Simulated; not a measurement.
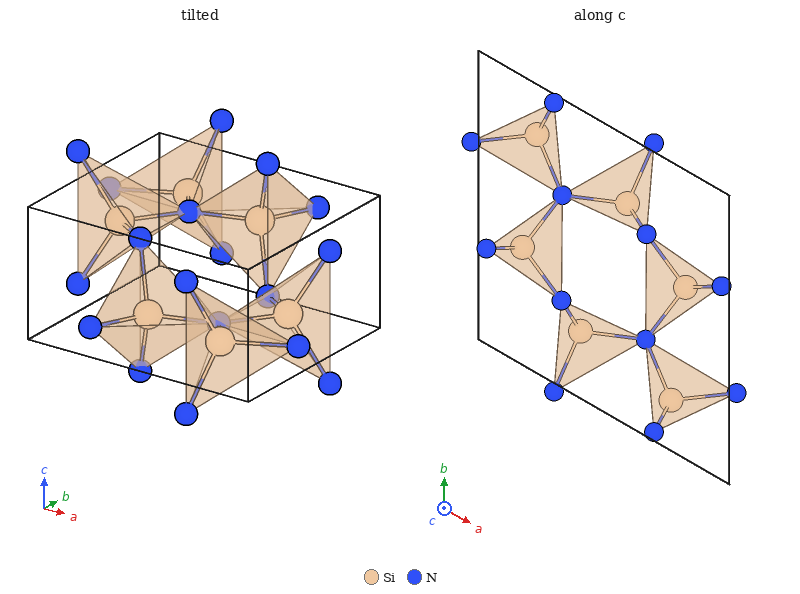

Crystal structure, polyhedral style, seen slightly off an axis and along the c axis. The conventional unit cell is outlined; an atom on or near a face, edge or corner is repeated at each equivalent position. Some atoms of the next cells are drawn as well.

Si3N4, space group P6_3/m (No. 176), a = 7.619 Å, b = 7.619 Å, c = 2.911 Å, α = 90.00°, β = 90.00°, γ = 120.00°. Its origin is a structure as deposited in the Crystallography Open Database. Earlier steps of the study, as a rule a relaxation of our own, may have changed the cell and positions, so they can lie some per cent off the listed ones. It went into a calculation with the program.

This one geometry was computed with an electronic-structure code (DFT, plane waves, PAW) at three levels of theory: PBE+D3(BJ), LDA and r2SCAN.

Which level gives the highest pressure at this volume, and what does that say about its equilibrium volume?

Answer. Highest: PBE+D3(BJ) (0.0 GPa), which points to the largest equilibrium volume. Lowest, with the smallest volume: LDA (-4.7 GPa). Levels within 0.5 GPa of each other can't be told apart.

How does the band gap change with the level of theory?

Answer. LDA: a gap of 4.14 eV, indirect; PBE+D3(BJ): a gap of 4.31 eV, indirect; r2SCAN: a gap of 4.97 eV, indirect.

Collect the results in a table.

Answer.
| level | cutoff (eV) | k-mesh of the run's cell | gap (eV) | pressure (GPa) |
| --- | --- | --- | --- | --- |
| PBE+D3(BJ) | 420 | 6×6×8 | 4.31 | 0.0 |
| LDA | 420 | 6×6×8 | 4.14 | -4.7 |
| r2SCAN | 500 | 6×6×8 | 4.97 | -1.6 |

Gaps are taken on the k-mesh or band path of each run.

Wall time of the runs with 14 atoms in the input: PBE+D3(BJ) single point, 48 s; LDA single point, 52 s; r2SCAN single point, 91 s. They ran on 4 threads of Intel Xeon at 2.5 GHz (Skylake/Cascade Lake). Launch command: `dft run input.yaml --threads 4 --pin off --max-ram 10240MiB --backend cpu --events-out ev --progress --plain --runs-dir out`. This isn't a like-for-like benchmark. The hosts were shared, so the times are rough. The program was a development build.
